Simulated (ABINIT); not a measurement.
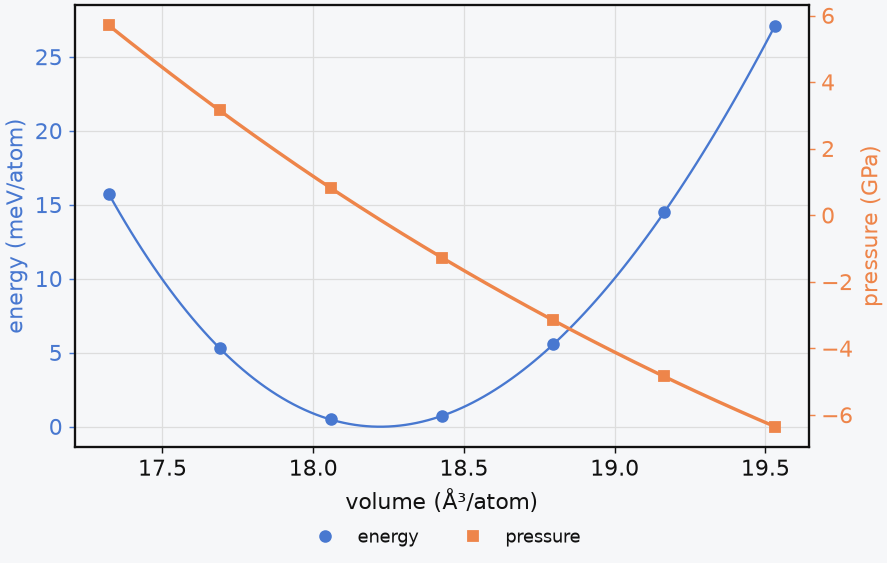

The picture above shows the energy and pressure against volume for Si, space group Ia-3 (No. 206).

Cell as given: a = 5.764 Å, b = 5.764 Å, c = 5.764 Å, α = 109.47°, β = 109.47°, γ = 109.47°; 8 atoms.

Computed with ABINIT 10.8.3: plane-wave DFT, no spin polarisation; energies at scaled volumes of the given cell, shape and fractions fixed, counted from the fit's minimum, third-order Birch-Murnaghan fit. Level: r2SCAN.

k mesh 3×3×3; occupations Fermi–Dirac; smearing width 0.05 eV; potentials JTH PAW PBE v2.0; wave cutoff 489.8 eV; program settings ecut fine grid 979.61 eV.

> How stiff is the solid, and where is its volume at rest?

A third-order Birch–Murnaghan fit gives V0 = 18.22 Å³/atom, B0 = 104 GPa and B′ = 4.2.

> How does the pressure vary with volume?

It falls from 5.71 GPa at volume 17.32 Å³/atom to −6.35 GPa at 19.53 Å³/atom, and changes sign near 18.20 Å³/atom.

Caveats: coarse k mesh; pressures at fixed basis lie under the slope of the energies; the atomic fractions, and in a volume scan the shape, are frozen while scaling, which makes layered, chain and framework solids too stiff.

The computed values:

```json
{"volume (Å³/atom)": "17.32", "energy (meV/atom)": "15.76", "pressure (GPa)": "5.71"}
{"volume (Å³/atom)": "17.69", "energy (meV/atom)": "5.34", "pressure (GPa)": "3.15"}
{"volume (Å³/atom)": "18.06", "energy (meV/atom)": "0.49", "pressure (GPa)": "0.82"}
{"volume (Å³/atom)": "18.43", "energy (meV/atom)": "0.69", "pressure (GPa)": "-1.27"}
{"volume (Å³/atom)": "18.80", "energy (meV/atom)": "5.56", "pressure (GPa)": "-3.15"}
{"volume (Å³/atom)": "19.16", "energy (meV/atom)": "14.51", "pressure (GPa)": "-4.84"}
{"volume (Å³/atom)": "19.53", "energy (meV/atom)": "27.12", "pressure (GPa)": "-6.35"}
```

Run time: the r2SCAN equation of state behind this (8 atoms in its input) took 6.7 min of wall time on 4 MPI ranks of Arm Neoverse V2. Command: `mpirun --bind-to none -np 4 abinit run.abi > log 2>&1`. The host was shared with other jobs.
